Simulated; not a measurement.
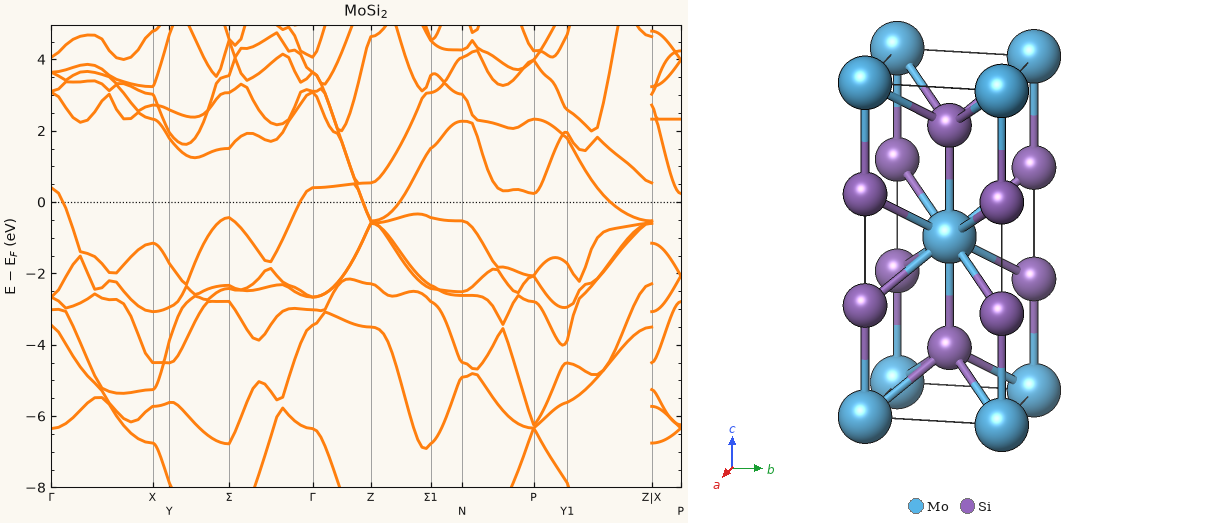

Band structure, beside the structure. Energies are counted from the Fermi level.

This input was run:

```yaml
crystal:
  lattice:
    - [-1.6, 1.6, 3.9305]
    - [1.6, -1.6, 3.9305]
    - [1.6, 1.6, -3.9305]
  atoms:
    - { symbol: Mo, position: [0.0, 0.0, 0.0] }
    - { symbol: Si, position: [0.667, 0.667, 0.0] }
    - { symbol: Si, position: [0.333, 0.333, 0.0] }
hamiltonian:
  xc: revpbe
  pseudopotentials: { kind: paw }
kpoints:
  mp_grid: { grid: [12, 12, 12] }
  band_path:
    path:
      - [[0.0, 0.0, 0.0], [-0.5, 0.5, 0.0], [-0.5, 0.5, -0.0828541695], [-0.2914270847, 0.2914270847, -0.2914270847], [0.0, 0.0, 0.0], [0.5, 0.5, -0.5], [0.2914270847, 0.7085729153, -0.7085729153], [0.0, 0.5, -0.5], [-0.25, 0.75, -0.25], [0.0828541695, 0.9171458305, -0.5], [0.5, 0.5, -0.5]]
      - [[-0.5, 0.5, 0.0], [-0.25, 0.75, -0.25]]
    npoints: 14
scf:
  occupations: { method: fermi_dirac, width: 0.05 }
  n_extra_bands: 7
output:
  forces: true
  stress: true
  eigenvalues: true
  fatbands: false
  write_density: true
  write_potential: true
  elf: true
  volumetric_format: npy
```

System: MoSi₂, space group I4/mmm (No. 139), 3 atoms in the primitive cell.

Computed with an electronic-structure code: revPBE, built-in PAW, no spin polarisation, no spin-orbit coupling, 12×12×12 k mesh, 420 eV cutoff, Fermi-Dirac smearing of 0.05 eV.

### Metal, semiconductor or insulator?

A metal: 2 bands cross the Fermi level along this path.

### On which lines of the path do bands cross the Fermi level?

Bands cross the Fermi level on Γ–X, Σ–Γ, Γ–Z, Z–Σ1 and Y1–Z, and not on X–Y, Y–Σ, Σ1–N, N–P, P–Y1 and X–P.

### Which levels at Y lie nearest to the Fermi level?

At Y the nearest levels lie 1.72 eV below and 1.78 eV above the Fermi level.

The PAW data sets were made with another functional. The cell is at 4 GPa in this functional. In reduced coordinates of the cell that was run, X is (0, 0, 0.5), Y is (−0.083, 0.083, 0.5), Σ is (−0.291, 0.291, 0.291), Z is (0.5, 0.5, −0.5), Σ1 is (0.291, 0.709, −0.291), N is (0, 0.5, 0), P is (0.25, 0.25, 0.25) and Y1 is (0.5, 0.5, −0.083).

Timing: the revPBE band structure behind this (3 atoms in its input) took 6.2 s (wall time) on 2 threads of Arm Neoverse V1, with a peak memory of 0.42 GiB. Command: `dft run input.yaml --threads 2 --pin off --max-ram 5120MiB --backend cpu --events-out ev --progress --plain --runs-dir out`. The host was shared with other jobs. The program was a development build.
